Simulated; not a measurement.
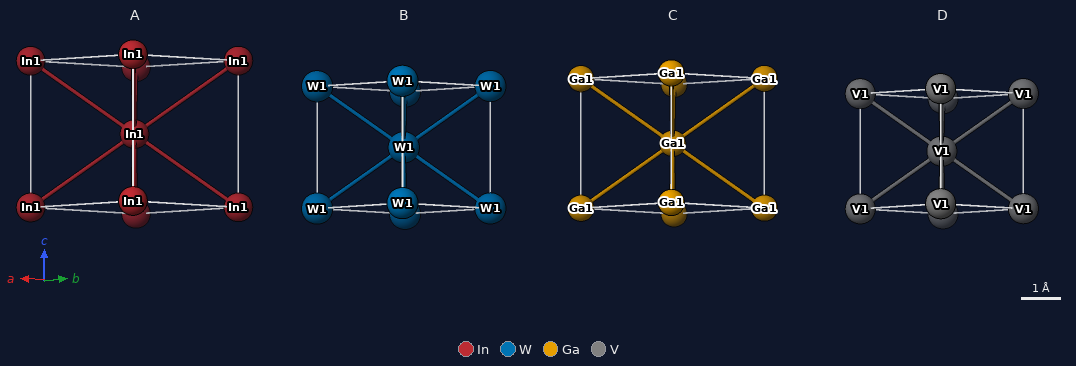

One structure type (space group Im-3m for the parent) with different elements on its sites, each relaxed in cell and atoms to zero pressure (within 0.1 GPa). Style: ball-and-stick. Shown: the conventional cell (2 times the calculation's cell), from a free direction. Lengths and directions refer to the drawn axes.

Method: DFT PBE, scalar-relativistic, plane waves, PAW. Settings: plane-wave cutoff 420 eV; occupations gaussian; smearing width 0.1 eV; no spin polarisation. The k-mesh is chosen for each cell (16×16×16, 18×18×18, 20×20×20).

### Give the formulas, and rank the crystals by volume per atom, smallest first.

D = V (13.5 Å³), B = W (16.1 Å³), C = Ga (19.2 Å³), A = In (27.8 Å³).

### Which have a band gap?

In: metallic; W: metallic; Ga: metallic; V: metallic.

Run times: 4 of the runs behind this (PBE cell relaxation) took 4.1 to 9.3 s of wall time each, on one thread of Arm Neoverse V2 or Intel Xeon 6975P-C (Granite Rapids). The hosts were shared, so the times are rough. The program was a development build.
